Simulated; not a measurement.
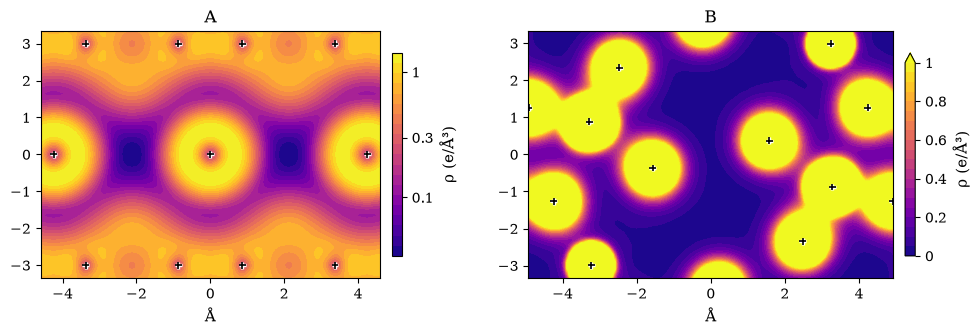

The valence charge density (pseudo) of 2 systems, each on a plane through atoms (crosses mark nuclei in the plane).

These are results of DFT PBEsol, scalar-relativistic, plane waves, PAW, not measurements.

System 1: BaB$_{6}$, the (011̄) plane of the conventional cell. Space group Pm-3m.

```xyz
7
Lattice="4.2419 0.0000 0.0000 0.0000 4.2419 0.0000 0.0000 0.0000 4.2419" Properties=species:S:1:pos:R:3 pbc="T T T"
Ba    0.0000    0.0000    0.0000
B     0.8684    2.1209    2.1209
B     2.1209    0.8684    2.1209
B     3.3735    2.1209    2.1209
B     2.1209    3.3735    2.1209
B     2.1209    2.1209    0.8684
B     2.1209    2.1209    3.3735
```

System 2: MgV$_{2}$O$_{6}$, the (010) plane of the conventional cell. Space group C2/m; computed pressure about 4 GPa in this cell; computed without spin polarisation.

### Match each panel to its system.

Panel A is system 1, BaB$_{6}$: the plane holds Ba and B. B–B (1.74 Å): ρ at the midpoint is about 0.92 e/Å³. Panel B is system 2, MgV$_{2}$O$_{6}$: the plane holds Mg, V and O. V–O (1.67 Å): the density is about 1.5 e/Å³ at the midpoint.

Of two timed runs behind this (PBEsol cell relaxation; inputs of 7 to 9 atoms), the shorter needed 11 s of wall time and the longer 1.9 min, on 4 threads of Intel Xeon Platinum 8259CL (Skylake/Cascade Lake) or Intel Xeon at 2.5 GHz (Skylake/Cascade Lake). The hosts were shared, and the program was a development build.
